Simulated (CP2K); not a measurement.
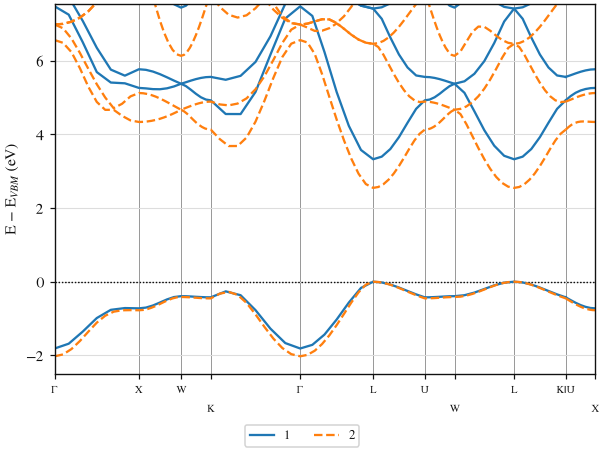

Band structures of rocksalt RbH, space group Fm-3m, 2 atoms in the primitive cell (cubic a = 6.037 Å), by two methods on the same cell. Each is counted from its own valence-band top.

### Which curve is which? The methods: r2SCAN, LDA.

1 is r2SCAN; 2 is LDA. r2SCAN gives a gap of 3.33 eV along the path and LDA gives a gap of 2.55 eV along the path.

Settings. r2SCAN: POTENTIAL_UZH Rb GTH-SCAN-q9, H GTH-SCAN-q1; TZVP-MOLOPT-SCAN-GTH basis, no spin polarisation, no spin-orbit coupling, 8×8×8 k mesh, Fermi-Dirac smearing of 0.01 eV (CP2K 2026.2). LDA: GTH_POTENTIALS Rb GTH-PADE-q9, H GTH-PADE-q1; TZVP-MOLOPT-PBE-GTH basis, no spin polarisation, no spin-orbit coupling, 8×8×8 k mesh, Fermi-Dirac smearing of 0.05 eV (CP2K 2026.2).

The basis of atomic orbitals isn't converged, which shifts gaps and empty levels. LDA, GGA and most meta-GGA functionals understate gaps.

Wall time of the runs with 2 atoms in the input: LDA band structure, 71 s; r2SCAN band structure, 4.2 min. They ran on one thread of AMD EPYC 7R43 (Zen 3). This isn't a like-for-like benchmark. The hosts were shared, so the times are rough.
